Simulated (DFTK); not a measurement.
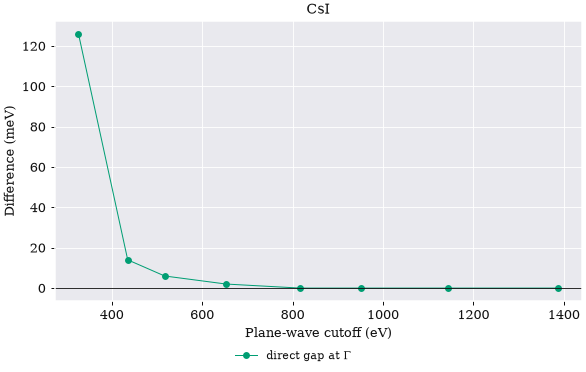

Gaps of CsCl-type CsI, space group Pm-3m, 2 atoms in the cell, cell squeezed (cubic a = 4.376 Å) as the plane-wave cutoff is raised, all else fixed. The plot shows differences from the last run. Method: PBE, SG15 1.2 (PBE), no spin polarisation, no spin-orbit coupling, 3×3×3 k mesh, cold smearing of 0.15 eV (DFTK 0.8.2).

**How well are these gaps converged with the plane-wave cutoff?**

The direct gap at Γ starts +126 meV from the last run and stays within 10 meV of it from 517 eV on.

| plane-wave cutoff | direct gap at Γ (eV) |
| --- | --- |
| 326.5 eV | 4.124 |
| 435.4 eV | 4.012 |
| 517 eV | 4.004 |
| 653.1 eV | 4.000 |
| 816.3 eV | 3.998 |
| 952.4 eV | 3.998 |
| 1143 eV | 3.998 |
| 1388 eV | 3.998 |

The k mesh is coarse (spacing up to 0.48 Å⁻¹), so the values aren't converged. With this smearing the Fermi level of a gapped crystal can stick at a band edge. Spin-orbit coupling is left out, which matters for Cs and I. LDA, GGA and most meta-GGA functionals understate gaps.

Time and hardware: 8 timed runs behind this took 3.4 to 29 s of wall time each (median 9.7 s), on one thread of Intel Xeon Platinum 8488C (Sapphire Rapids). Launch command: `julia --threads=1 run.jl`. The hosts were shared with other jobs.
